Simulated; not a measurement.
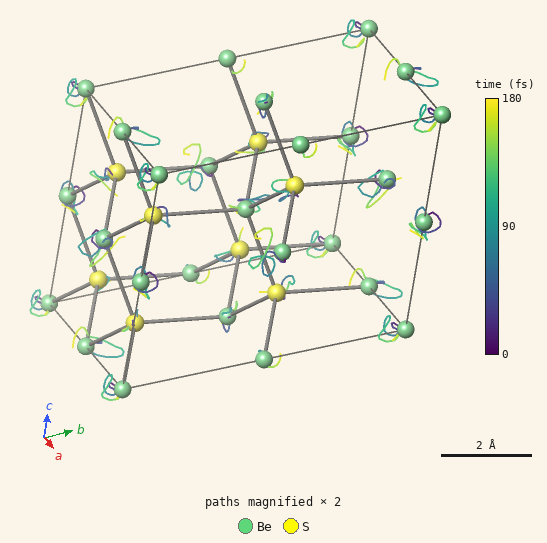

First-principles dynamics of a 16-atom cell of BeS (set up in F-43m), 180 fs long. Lines trace each atom's path, coloured by time; spheres stand at the starting positions. The excursions are magnified 2 times. Seen slightly off an axis in the reduced simulation cell.

Method: DFT PBEsol, scalar-relativistic, plane waves, PAW. Run with plane-wave cutoff 420 eV; k-point mesh 2 × 2 × 2; Fermi-Dirac smearing 0.0689 eV; volume 1.02 times that of the reference cell; Langevin thermostat and barostat (NPT); set temperature 800 K; time step 6 fs; friction 0.02 per fs; target pressure 0 GPa.

Describe the motion.

In the second half of the run the atoms are, in the root-mean-square, this far from where they began (common drift taken out): Be 0.21 Å, S 0.18 Å. That is small against the typical shortest distance between atoms in the first frame, about 2.1 Å: the atoms vibrate about their sites and the arrangement holds. The conserved quantity moves between −2.8 and 6.5 meV per atom from its start, in jumps that begin near 0 fs. That is too much for reliable dynamics. The time step of 6 fs is long for the fastest vibrations here (lightest element beryllium).

Cost: 16 s on 4 threads of AMD EPYC 9R45 96-Core Processor (Zen 5), with other jobs on the host, peak memory 0.61 GiB.
